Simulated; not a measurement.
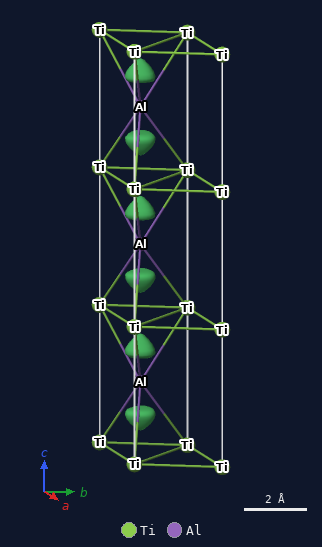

TiAl. Isosurface of the electron localisation function at 0.75 (green), seen slightly off an axis. Core shells and regions of very low density are left out. Sticks mark near contacts.

Space group P-6m2; a cell that goes back to a database of computed crystals (as listed there, or changed since), not necessarily the ambient phase; computed without spin polarisation.

All numbers below come from an electronic-structure code, DFT r2SCAN, scalar-relativistic, plane waves, PAW.

The calculation's input:

```
crystal:
  lattice:
    - [-2.8685970537, 0.0, 0.0]
    - [-1.4342985269, -2.4842779217, 0.0]
    - [0.0, 0.0, 13.9016027058]
  atoms:
    - { symbol: Ti, position: [0.0, 1.0, 0.3333333333] }
    - { symbol: Ti, position: [0.0, 1.0, 0.6666666667] }
    - { symbol: Ti, position: [0.0, 1.0, 0.0] }
    - { symbol: Al, position: [0.3333333333, 0.3333333333, 0.1666666667] }
    - { symbol: Al, position: [0.3333333333, 0.3333333333, 0.5] }
    - { symbol: Al, position: [0.3333333333, 0.3333333333, 0.8333333333] }
basis:
  ecutwfc: 500
kpoints:
  mp_grid: { grid: [23, 23, 5] }
hamiltonian:
  xc: r2scan
scf:
  occupations: { method: gaussian, width: 0.15 }
output:
  forces: true
  stress: true
  eigenvalues: true
  write_density: true
  write_potential: true
  elf: true
  volumetric_format: npy
```

Launched as:

```sh
dft run input.yaml --threads 2 --pin off --max-ram 5120MiB --backend cpu --events-out ev --progress --plain --runs-dir out
```

Question: Where are the electrons localised?

Answer: The ELF exceeds this value in six pockets between the atoms, centred on no nucleus (multi-centre or interstitial), counted in one cell of 6 atoms. Any copies at cell faces, edges or corners count once. Along the contacts the grid gives the following. Ti–Al (2.85 Å): the ELF is about 0.40 at the midpoint. Ti–Ti (2.87 Å): the ELF is about 0.30 at the midpoint (no localised pair shows between them).

Run time: the r2SCAN single point behind this (6 atoms in its input) took 17 s of wall time on 2 threads of AMD EPYC 9R45 (Zen 5), with a peak memory of 0.93 GiB. The host was shared with other jobs. The program was a development build.
